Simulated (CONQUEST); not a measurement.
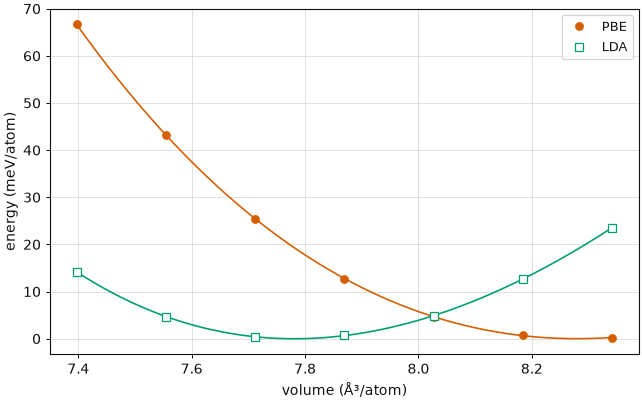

The figure shows the energy against volume, with one curve for each functional, for GaHO₂ (space group Pmn2_1).

Calculation (CONQUEST 1.3): DFT in numerical atomic orbitals with pseudopotentials, no spin polarisation; energies at scaled volumes of the given cell, shape and fractions fixed, counted from the fit's minimum, third-order Birch-Murnaghan fit. All runs: no spin polarisation.

k mesh 9×6×6; occupations Fermi–Dirac; smearing width 0.05 eV.

Settings that differ: PBE: potentials PseudoDojo-NC-PBE; LDA: potentials PseudoDojo-NC-LDA.

Give the values behind the plot as a table.

PBE:
```
volume (Å³/atom)  energy (meV/atom)
          7.3970              66.68
          7.5544              43.31
          7.7118              25.47
          7.8692              12.72
          8.0266               4.69
          8.1840               0.71
          8.3414               0.23
```

LDA:
```
volume (Å³/atom)  energy (meV/atom)
          7.3970              14.23
          7.5544               4.70
          7.7118               0.43
          7.8692               0.71
          8.0266               4.88
          8.1840              12.60
          8.3414              23.54
```

Limits of the calculation: the atomic fractions, and in a volume scan the shape, are frozen while scaling, which makes layered, chain and framework solids too stiff.

Wall-clock times: LDA equation of state, 29 min on one thread of Intel Xeon Platinum 8375C (Ice Lake); PBE equation of state, 34 min on one thread of Intel Xeon Platinum 8488C (Sapphire Rapids). This isn't a like-for-like benchmark. The hosts were shared with other jobs, which can slow a run.
